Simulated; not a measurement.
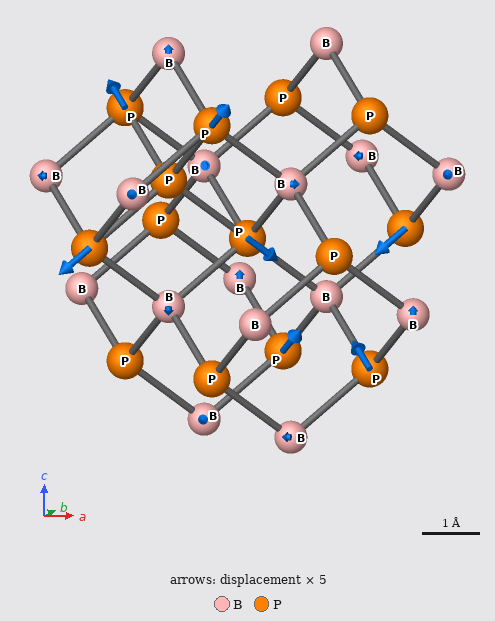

This is a relaxation of a defect cell of composition B8P9. The starting structure is drawn; blue arrows show the displacements, magnified 5 times.

Style: ball-and-stick. Shown: the atoms within 4.2 Å of the atom that moves most (axes of the conventional cell (4 times the calculation's cell) (origin shifted)), slightly off an axis. Lengths and directions refer to the drawn axes.

Case: P interstitial, charge +0, atoms relaxed at the host's cell.

The calculation used DFT PBE, scalar-relativistic, plane waves, PAW.

Input file:
```yaml
crystal:
  lattice:
    - [0.0, 4.5481927936, -4.5481927936]
    - [4.5481927936, 4.5481927936, 0.0]
    - [4.5481927936, 0.0, -4.5481927936]
  atoms:
    - { symbol: B, position: [0.5, 0.5, 0.0], spin: 0.091 }
    - { symbol: B, position: [0.5, 0.0, 0.0], spin: 0.091 }
    - { symbol: B, position: [1.0, 0.5, 0.0], spin: 0.091 }
    - { symbol: B, position: [1.0, 0.0, 0.0] }
    - { symbol: B, position: [0.5, 0.5, 0.5] }
    - { symbol: B, position: [0.5, 0.0, 0.5], spin: 0.091 }
    - { symbol: B, position: [1.0, 0.5, 0.5], spin: 0.091 }
    - { symbol: B, position: [1.0, 0.0, 0.5], spin: 0.091 }
    - { symbol: P, position: [0.375, 0.375, 0.375] }
    - { symbol: P, position: [0.375, 0.875, 0.375] }
    - { symbol: P, position: [0.875, 0.375, 0.375] }
    - { symbol: P, position: [0.875, 0.875, 0.375], spin: 0.091 }
    - { symbol: P, position: [0.375, 0.375, 0.875] }
    - { symbol: P, position: [0.375, 0.875, 0.875], spin: 0.091 }
    - { symbol: P, position: [0.875, 0.375, 0.875], spin: 0.091 }
    - { symbol: P, position: [0.875, 0.875, 0.875], spin: 0.091 }
    - { symbol: P, position: [0.75, 0.75, 0.75], spin: 0.091 }
  host:
    lattice:
      - [0.0, 2.2740963968, 2.2740963968]
      - [2.2740963968, 0.0, 2.2740963968]
      - [2.2740963968, 2.2740963968, 0.0]
    atoms:
      - { symbol: B, position: [0.0, 0.0, 0.0] }
      - { symbol: P, position: [0.25, 0.25, 0.25] }
basis:
  ecutwfc: 420
  xc_grid: 2
kpoints:
  mp_grid: { grid: [3, 3, 3], shift: [0.0, 0.0, 0.0] }
hamiltonian:
  xc: pbe
scf:
  occupations: { method: gaussian, width: 0.01 }
output:
  forces: true
  stress: false
  eigenvalues: true
  populations: true
  charged_corrections:
    defect_position: [0.75, 0.75, 0.75]
    epsilon: [[9.2563, 0.0, 0.0], [0.0, 9.2563, 0.0], [0.0, 0.0, 9.2563]]
  write_density: true
  write_potential: true
  elf: true
  volumetric_format: npy
magnetization:
  spin_polarized: true
relax:
  adjacent_minimum: "off"
  f_tol: 0.025
  max_steps: 45
```

Launched with:
```bash
dft run input.yaml --threads 4 --pin off --max-ram 8192MiB --backend cpu --events-out ev --progress --plain --runs-dir out
```

Which element moves most?

Answer. Phosphorus: up to 0.16 Å, against 0.03 Å for boron.

What happened in the run?

Answer. The largest moves, 0.16 Å, are those of P12, P14, P15 and P16. P16 goes along [1 1 −1]. Largest moves by element: P 0.16 Å, B 0.03 Å. The lattice vectors keep their values. Among the contacts that change: P12–P17 1.969 → 2.124 Å, B4–P12 1.969 → 1.814 Å, B1–P14 1.969 → 2.044 Å, B1–P13 1.969 → 1.954 Å. Bond angles that change, for instance: P15–B3–P16 109.5° → 116.1°, B2–P16–B3 109.5° → 105.9°, B2–P16–B4 109.5° → 112.8°. The energy falls by 1.908 eV per cell of the calculation in 4 geometry steps. The largest force component goes from 3.2 to 0.012 eV/Å. The program noted that the starting moments weren't kept.

Limits of the set-up: the periodic images lie only 6.4 Å apart, so the values are limited by the cell's size.

Time and hardware: the PBE relaxation behind this (17 atoms in its input) took 35 s (wall time) on 4 threads of Arm Neoverse N1, with a peak memory of 0.6 GiB. The machine was shared, and the program was a development build.
